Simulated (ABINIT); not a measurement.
# CaF2: band-structure run (part 3 of 4)

Continued. System: CaF2 (P4/mmm, 3 atoms in the cell). Method: Kohn-Sham DFT of a periodic cell, TB-mBJ, JTH PAW LDA v2.0, no spin polarisation (ABINIT 10.8.3); cutoff 761.92 eV, 7×7×9 k-mesh, fermi-dirac of 0.05 eV. The structure derives from a Materials Project entry.

Geometry of the input (Å; fractional positions):
```
3.7496  0.0000  0.0000
0.0000  3.7496  0.0000
0.0000  0.0000  3.0229
Ca 0.0000  0.0000  0.5000
F  0.5000  0.0000  0.0000
F  0.0000  0.5000  0.0000
```

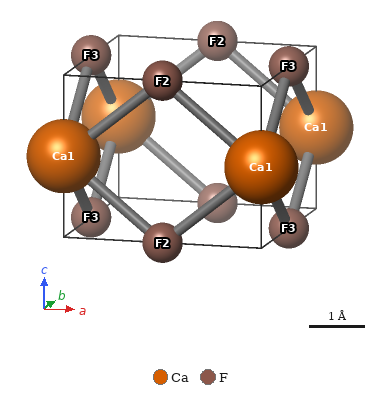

*The structure (ball-and-stick view of the cell of the calculation, seen slightly off an axis; atoms are numbered from 1 in the order of the input). An atom can appear more than once, as a periodic image.*

Output, continued
```
  4.00E-12  2.55E-12  4.57E-12  9.06E-12  9.21E-12  1.37E-12  2.70E-12  1.85E-12
  5.06E-12  9.83E-12  4.96E-12  4.46E-12  2.11E-12  2.56E-12  8.50E-12  9.73E-12
  8.53E-12  6.00E-12  2.66E-10  8.61E-08  7.67E-09  3.72E-08
 -1.3558E+00 -7.3845E-01 -7.1455E-01 -6.0926E-01 -6.0926E-01 -6.0602E-01
  1.2583E-02  1.2583E-02  2.5006E-02  3.8273E-02  7.7754E-02  7.7754E-02
  4.0818E-01  4.4177E-01  4.4793E-01  4.5900E-01  4.5900E-01  5.3145E-01
  8.2316E-01  8.5592E-01  8.6773E-01  8.6773E-01
 Non-SCF case, kpt   22 (  0.00000  0.00000  0.33333), residuals and eigenvalues=
  5.17E-12  4.60E-12  3.71E-12  2.32E-12  5.62E-12  1.42E-12  2.60E-12  5.27E-12
  8.43E-12  6.62E-12  9.77E-13  1.44E-12  2.45E-12  6.38E-12  3.35E-12  9.04E-12
  2.25E-12  4.26E-12  5.87E-10  8.51E-10  2.21E-09  3.51E-08
 -1.3551E+00 -7.4127E-01 -7.1369E-01 -6.0834E-01 -6.0834E-01 -6.0608E-01
  7.7440E-03  7.7440E-03  1.4290E-02  2.8506E-02  7.8093E-02  7.8093E-02
  4.3584E-01  4.5101E-01  4.5390E-01  4.6494E-01  4.6494E-01  5.7180E-01
  7.9538E-01  8.2844E-01  8.5862E-01  8.5862E-01
 Non-SCF case, kpt   23 (  0.00000  0.00000  0.41667), residuals and eigenvalues=
  7.37E-12  2.10E-12  3.60E-12  3.70E-12  4.22E-12  1.25E-12  1.42E-12  1.09E-12
  9.67E-12  1.48E-12  6.38E-12  2.43E-12  2.58E-12  4.28E-12  7.86E-12  7.44E-12
  2.98E-12  8.66E-12  4.56E-11  5.48E-10  1.16E-09  1.21E-08
 -1.3546E+00 -7.4335E-01 -7.1306E-01 -6.0767E-01 -6.0767E-01 -6.0605E-01
  4.2079E-03  4.2079E-03  6.8107E-03  2.1707E-02  7.8424E-02  7.8424E-02
  4.5331E-01  4.5776E-01  4.6238E-01  4.6931E-01  4.6931E-01  6.1940E-01
  7.3562E-01  8.2992E-01  8.5168E-01  8.5168E-01
 Non-SCF case, kpt   24 (  0.00000  0.00000  0.50000), residuals and eigenvalues=
  6.91E-12  1.11E-12  8.55E-13  3.15E-12  1.96E-12  2.41E-12  7.98E-12  2.40E-12
  8.21E-12  8.97E-12  3.00E-12  2.77E-12  1.12E-12  3.65E-12  2.37E-12  2.37E-12
  3.90E-12  5.99E-12  7.39E-12  2.81E-11  6.18E-11  7.12E-10
 -1.3544E+00 -7.4411E-01 -7.1283E-01 -6.0742E-01 -6.0742E-01 -6.0603E-01
  2.9236E-03  2.9236E-03  4.1412E-03  1.9289E-02  7.8561E-02  7.8561E-02
  4.5417E-01  4.6541E-01  4.6619E-01  4.7092E-01  4.7092E-01  6.6303E-01
  6.8773E-01  8.3005E-01  8.4909E-01  8.4909E-01
 Non-SCF case, kpt   25 (  0.00000  0.10000  0.50000), residuals and eigenvalues=
  1.42E-12  5.35E-12  2.11E-12  3.57E-12  1.74E-12  2.22E-12  4.72E-12  1.82E-12
  8.15E-13  3.63E-12  2.08E-12  2.13E-12  1.92E-12  8.77E-12  1.49E-12  6.77E-12
  3.62E-12  4.38E-12  1.27E-11  4.61E-10  4.70E-09  7.19E-09
 -1.3543E+00 -7.4322E-01 -7.1333E-01 -6.0777E-01 -6.0741E-01 -6.0684E-01
  3.9392E-03  5.3289E-03  5.3624E-03  1.9795E-02  7.7292E-02  7.7329E-02
  4.5274E-01  4.6459E-01  4.6527E-01  4.6717E-01  4.7055E-01  6.7106E-01
  6.8722E-01  8.3237E-01  8.3621E-01  8.5597E-01
 Non-SCF case, kpt   26 (  0.00000  0.20000  0.50000), residuals and eigenvalues=
  2.93E-12  4.11E-12  1.49E-12  7.00E-13  5.88E-12  9.45E-12  3.58E-12  3.31E-12
  1.37E-12  1.12E-12  8.07E-13  1.26E-12  7.79E-12  3.95E-12  9.71E-12  4.61E-12
  4.24E-12  5.79E-12  6.81E-12  5.10E-11  2.64E-10  2.51E-08
 -1.3543E+00 -7.4068E-01 -7.1484E-01 -6.0898E-01 -6.0866E-01 -6.0737E-01
  6.7620E-03  8.0869E-03  1.2188E-02  2.1527E-02  7.3769E-02  7.3794E-02
  4.4910E-01  4.5167E-01  4.6238E-01  4.6959E-01  4.6985E-01  6.8584E-01
  6.9203E-01  8.0834E-01  8.3730E-01  8.7574E-01
 Non-SCF case, kpt   27 (  0.00000  0.30000  0.50000), residuals and eigenvalues=
  6.93E-12  3.60E-12  4.22E-12  9.51E-13  6.17E-12  2.67E-12  1.10E-12  7.05E-12
  3.97E-12  1.30E-12  9.48E-13  1.08E-12  5.41E-12  2.11E-12  3.58E-12  7.30E-12
  3.06E-12  6.26E-13  4.38E-12  4.11E-11  9.08E-10  2.59E-07
 -1.3542E+00 -7.3686E-01 -7.1735E-01 -6.1161E-01 -6.0975E-01 -6.0732E-01
  1.0720E-02  1.0752E-02  2.1908E-02  2.4535E-02  6.8203E-02  6.9015E-02
  4.3651E-01  4.4478E-01  4.5954E-01  4.6843E-01  4.7340E-01  6.8408E-01
  7.1961E-01  7.8045E-01  8.3949E-01  9.0617E-01
 Non-SCF case, kpt   28 (  0.00000  0.40000  0.50000), residuals and eigenvalues=
  8.40E-12  4.83E-12  3.36E-12  7.74E-12  1.11E-12  8.17E-13  3.12E-12  4.69E-12
  2.25E-12  2.22E-12  6.03E-13  5.62E-12  6.49E-12  7.49E-12  4.43E-12  8.72E-12
  8.82E-12  6.22E-12  7.40E-11  1.35E-10  5.24E-10  4.50E-05
 -1.3542E+00 -7.3254E-01 -7.2061E-01 -6.1375E-01 -6.1063E-01 -6.0728E-01
  1.2302E-02  1.4456E-02  2.7641E-02  3.2128E-02  6.1455E-02  6.4595E-02
  4.2516E-01  4.4143E-01  4.5714E-01  4.6751E-01  4.7650E-01  6.8254E-01
  7.4631E-01  7.6100E-01  8.3469E-01  9.4429E-01
 Non-SCF case, kpt   29 (  0.00000  0.50000  0.50000), residuals and eigenvalues=
  5.30E-12  4.11E-12  2.69E-12  2.11E-12  2.85E-12  8.17E-12  9.77E-12  3.16E-12
  7.46E-12  6.02E-12  7.74E-12  8.79E-12  5.35E-12  5.96E-12  3.72E-12  6.49E-12
  2.41E-12  7.92E-12  1.19E-09  5.79E-10  1.64E-08  7.55E-05
 -1.3542E+00 -7.2989E-01 -7.2285E-01 -6.1457E-01 -6.1097E-01 -6.0726E-01
  1.2775E-02  1.6063E-02  2.8962E-02  3.7683E-02  5.7237E-02  6.2721E-02
  4.2099E-01  4.4017E-01  4.5621E-01  4.6716E-01  4.7774E-01  6.8191E-01
  7.5410E-01  7.5919E-01  8.2951E-01  9.8015E-01
 Non-SCF case, kpt   30 (  0.10000  0.50000  0.50000), residuals and eigenvalues=
  4.98E-12  7.34E-12  8.31E-12  6.16E-12  1.40E-12  1.23E-12  7.80E-12  1.09E-12
  3.05E-12  2.80E-12  5.49E-12  4.84E-12  2.39E-12  4.66E-12  9.61E-12  5.81E-12
  4.95E-12  5.26E-12  2.74E-09  4.91E-09  1.67E-08  1.67E-04
 -1.3541E+00 -7.2925E-01 -7.2282E-01 -6.1564E-01 -6.1095E-01 -6.0760E-01
  1.4374E-02  1.4986E-02  2.9059E-02  4.1052E-02  4.9062E-02  7.1021E-02
  4.2027E-01  4.3750E-01  4.5555E-01  4.6162E-01  4.7840E-01  6.8806E-01
  7.5500E-01  7.6612E-01  8.3317E-01  9.5939E-01
 Non-SCF case, kpt   31 (  0.20000  0.50000  0.50000), residuals and eigenvalues=
  5.06E-12  9.29E-12  3.62E-12  9.75E-13  1.46E-12  7.68E-12  7.82E-12  3.03E-12
  5.52E-12  2.23E-12  1.32E-12  6.12E-12  4.75E-12  5.86E-12  7.97E-12  1.65E-12
  7.02E-12  5.39E-12  4.26E-10  8.45E-09  1.85E-06  4.40E-06
 -1.3541E+00 -7.2751E-01 -7.2274E-01 -6.1848E-01 -6.1090E-01 -6.0848E-01
  1.3043E-02  1.8624E-02  2.9335E-02  3.9734E-02  4.9073E-02  8.0611E-02
  4.1837E-01  4.3087E-01  4.4765E-01  4.5375E-01  4.8018E-01  7.0503E-01
  7.5809E-01  7.8435E-01  8.4339E-01  9.1625E-01
 Non-SCF case, kpt   32 (  0.30000  0.50000  0.50000), residuals and eigenvalues=
  2.53E-12  3.65E-12  3.52E-12  7.04E-13  2.55E-12  1.06E-12  3.92E-12  3.69E-12
  1.04E-12  5.43E-12  1.14E-12  1.02E-12  6.37E-12  2.93E-12  1.87E-12  1.19E-12
  2.84E-12  6.70E-12  4.26E-09  8.86E-07  2.42E-05  7.05E-05
 -1.3540E+00 -7.2525E-01 -7.2265E-01 -6.2209E-01 -6.1083E-01 -6.0956E-01
  1.1545E-02  2.3959E-02  2.9671E-02  3.2295E-02  5.8405E-02  8.8398E-02
  4.1603E-01  4.2333E-01  4.3117E-01  4.5137E-01  4.8251E-01  7.2943E-01
  7.6437E-01  8.0798E-01  8.5782E-01  8.7482E-01
 Non-SCF case, kpt   33 (  0.40000  0.50000  0.50000), residuals and eigenvalues=
  2.53E-12  4.22E-12  7.48E-12  6.00E-12  7.64E-13  5.85E-12  3.85E-12  1.65E-12
  1.75E-12  2.64E-12  8.32E-12  3.49E-12  7.87E-12  8.45E-12  7.44E-12  3.92E-12
  1.84E-12  3.17E-12  1.39E-10  3.05E-08  9.55E-08  1.39E-08
 -1.3540E+00 -7.2331E-01 -7.2257E-01 -6.2512E-01 -6.1078E-01 -6.1043E-01
  1.0698E-02  2.7523E-02  2.8357E-02  2.9949E-02  6.5904E-02  9.3487E-02
  4.1412E-01  4.1765E-01  4.1826E-01  4.4934E-01  4.8450E-01  7.5711E-01
  7.7443E-01  8.2941E-01  8.3668E-01  8.4059E-01
 Non-SCF case, kpt   34 (  0.50000  0.50000  0.50000), residuals and eigenvalues=
  2.34E-12  2.02E-12  1.76E-12  3.40E-12  1.64E-12  3.28E-12  1.22E-12  3.98E-12
  2.87E-12  8.55E-12  3.69E-12  3.05E-12  5.68E-12  4.01E-12  8.62E-12  1.61E-12
  2.50E-12  3.69E-12  9.58E-09  4.38E-11  2.71E-07  2.77E-05
 -1.3540E+00 -7.2253E-01 -7.2253E-01 -6.2630E-01 -6.1077E-01 -6.1077E-01
  1.0437E-02  2.5888E-02  3.0060E-02  3.0060E-02  6.8792E-02  9.5256E-02
  4.1339E-01  4.1339E-01  4.1556E-01  4.4854E-01  4.8529E-01  7.7535E-01
  7.8245E-01  8.1976E-01  8.1976E-01  8.3873E-01
 Non-SCF case, kpt   35 (  0.42857  0.42857  0.50000), residuals and eigenvalues=
  2.90E-12  5.07E-12  1.46E-12  1.15E-12  6.73E-12  3.63E-12  9.04E-12  1.19E-12
  1.08E-12  2.06E-12  4.50E-12  6.23E-12  3.74E-12  1.36E-12  4.72E-12  4.75E-12
  5.20E-12  7.84E-12  2.24E-10  7.43E-08  1.12E-06  1.07E-05
 -1.3540E+00 -7.2382E-01 -7.2207E-01 -6.2508E-01 -6.1061E-01 -6.1060E-01
  1.0588E-02  2.7665E-02  2.8729E-02  2.9506E-02  6.5701E-02  9.3590E-02
  4.1567E-01  4.1688E-01  4.1770E-01  4.4938E-01  4.8446E-01  7.5357E-01
  7.8282E-01  8.2170E-01  8.2829E-01  8.5102E-01
 Non-SCF case, kpt   36 (  0.35714  0.35714  0.50000), residuals and eigenvalues=
  4.09E-12  7.08E-12  1.45E-12  5.45E-12  8.33E-13  6.43E-12  1.60E-12  6.67E-12
  7.46E-12  2.93E-12  5.46E-12  4.09E-12  7.37E-12  4.92E-12  7.87E-12  4.47E-12
  3.19E-12  7.75E-12  1.41E-10  4.85E-09  5.74E-08  7.30E-07
 -1.3540E+00 -7.2727E-01 -7.2076E-01 -6.2183E-01 -6.1016E-01 -6.1014E-01
  1.0218E-02  2.5039E-02  2.7958E-02  3.3606E-02  5.6490E-02  8.9993E-02
  4.2222E-01  4.2361E-01  4.2618E-01  4.5173E-01  4.8207E-01  7.2485E-01
  7.8911E-01  7.9975E-01  8.2704E-01  8.6503E-01
 Non-SCF case, kpt   37 (  0.28571  0.28571  0.50000), residuals and eigenvalues=
  8.60E-12  3.25E-12  1.64E-12  1.19E-12  3.55E-12  1.21E-12  1.19E-12  1.48E-12
  2.58E-12  2.18E-12  3.29E-12  2.65E-12  1.52E-12  3.83E-12  4.92E-12  9.89E-12
  2.70E-12  2.24E-12  3.39E-11  1.71E-10  1.05E-09  5.36E-09
 -1.3541E+00 -7.3189E-01 -7.1885E-01 -6.1748E-01 -6.0950E-01 -6.0947E-01
  8.7582E-03  1.9785E-02  2.5768E-02  4.2718E-02  4.3547E-02  8.6326E-02
  4.3192E-01  4.3227E-01  4.3857E-01  4.5512E-01  4.7842E-01  7.0401E-01
  7.6308E-01  7.9933E-01  8.3433E-01  8.5720E-01
 Non-SCF case, kpt   38 (  0.21429  0.21429  0.50000), residuals and eigenvalues=
  2.45E-12  6.08E-12  4.33E-12  3.54E-12  1.09E-12  1.21E-12  2.32E-12  1.09E-12
  9.18E-12  2.55E-12  3.82E-12  9.83E-12  4.34E-12  6.59E-12  9.08E-12  1.37E-12
  4.43E-12  4.26E-12  8.94E-12  5.26E-11  1.22E-10  9.05E-11
 -1.3542E+00 -7.3661E-01 -7.1668E-01 -6.1304E-01 -6.0875E-01 -6.0873E-01
  6.7253E-03  1.4033E-02  2.3373E-02  2.7717E-02  5.5584E-02  8.3164E-02
  4.4069E-01  4.4453E-01  4.5116E-01  4.5887E-01  4.7412E-01  6.9208E-01
  7.2612E-01  8.1278E-01  8.4141E-01  8.4822E-01
 Non-SCF case, kpt   39 (  0.14286  0.14286  0.50000), residuals and eigenvalues=
  3.99E-12  6.15E-12  4.59E-12  2.65E-12  6.98E-13  5.89E-13  4.27E-12  8.88E-12
  9.68E-13  6.37E-12  4.67E-12  3.80E-12  2.16E-12  5.47E-12  4.48E-12  3.27E-12
  1.74E-12  3.99E-12  4.23E-12  9.94E-12  8.63E-11  5.32E-10
 -1.3543E+00 -7.4059E-01 -7.1471E-01 -6.0932E-01 -6.0807E-01 -6.0806E-01
  4.7711E-03  8.9103E-03  1.4693E-02  2.1238E-02  6.7123E-02  8.0701E-02
  4.4801E-01  4.5705E-01  4.6166E-01  4.6224E-01  4.7006E-01  6.8761E-01
  6.9394E-01  8.2831E-01  8.3924E-01  8.4631E-01
 Non-SCF case, kpt   40 (  0.07143  0.07143  0.50000), residuals and eigenvalues=
  8.79E-12  3.50E-12  1.78E-12  9.40E-13  9.72E-12  3.19E-12  1.39E-12  1.16E-12
  7.30E-13  3.16E-12  9.53E-13  3.06E-12  3.44E-12  4.02E-12  9.33E-12  5.63E-12
  7.40E-12  7.91E-13  1.26E-12  3.14E-10  2.07E-09  5.35E-09
 -1.3543E+00 -7.4320E-01 -7.1333E-01 -6.0760E-01 -6.0759E-01 -6.0688E-01
  3.4039E-03  5.3995E-03  5.9711E-03  1.9782E-02  7.5492E-02  7.9104E-02
  4.5264E-01  4.6458E-01  4.6700E-01  4.6720E-01  4.6853E-01  6.7133E-01
  6.8733E-01  8.3253E-01  8.4269E-01  8.4856E-01
 Non-SCF case, kpt   41 (  0.00000  0.00000  0.50000), residuals and eigenvalues=
  6.91E-12  1.11E-12  8.55E-13  3.15E-12  1.96E-12  2.41E-12  7.98E-12  2.40E-12
  8.21E-12  8.97E-12  3.00E-12  2.77E-12  1.12E-12  3.65E-12  2.37E-12  2.37E-12
  3.90E-12  5.99E-12  7.39E-12  2.81E-11  6.18E-11  7.12E-10
 -1.3544E+00 -7.4411E-01 -7.1283E-01 -6.0742E-01 -6.0742E-01 -6.0603E-01
  2.9236E-03  2.9236E-03  4.1412E-03  1.9289E-02  7.8561E-02  7.8561E-02
  4.5417E-01  4.6541E-01  4.6619E-01  4.7092E-01  4.7092E-01  6.6303E-01
  6.8773E-01  8.3005E-01  8.4909E-01  8.4909E-01

Result for kinetic energy density :

--------------------------------------------------------------------------------
 Total kinetic energy density [Ha/Bohr^3]
)     Maximum=    3.6728E+00  at reduced coord.    0.0000    0.5000    0.0000
)     Minimum=    1.9743E-04  at reduced coord.    0.5000    0.5000    0.4250
   Integrated=    3.0650E+01
--------------------------------------------------------------------------------

--- !ResultsGS
iteration_state: {dtset: 2, }
comment   : Summary of ground state results
lattice_vectors:
- [  7.0856661,   0.0000000,   0.0000000, ]
- [  0.0000000,   7.0856661,   0.0000000, ]
- [  0.0000000,   0.0000000,   5.7124418, ]
lattice_lengths: [   7.08567,    7.08567,    5.71244, ]
lattice_angles: [ 90.000,  90.000,  90.000, ] # degrees, (23, 13, 12)
lattice_volume:   2.8680264E+02
convergence: {deltae:  0.000E+00, res2:  0.000E+00, residm:  9.986E-12, diffor:  0.000E+00, }
etotal    :  -7.04783052E+01
entropy   :   0.00000000E+00
fermie    :   2.88225485E-01
cartesian_stress_tensor: null
pressure_GPa: null
xred      :
- [  0.0000E+00,   0.0000E+00,   5.0000E-01, Ca]
- [  5.0000E-01,   0.0000E+00,   0.0000E+00,  F]
- [  0.0000E+00,   5.0000E-01,   0.0000E+00,  F]
cartesian_forces: null
force_length_stats: {min: null, max: null, mean: null, }
...

 Integrated electronic density in atomic spheres:
```

The TB-mBJ band structure behind this (3 atoms in its input) took 6.1 min on one thread of Intel Xeon 6975P-C (Granite Rapids). Command: `abinit run.abi > log 2>&1`. The host was shared with other jobs.
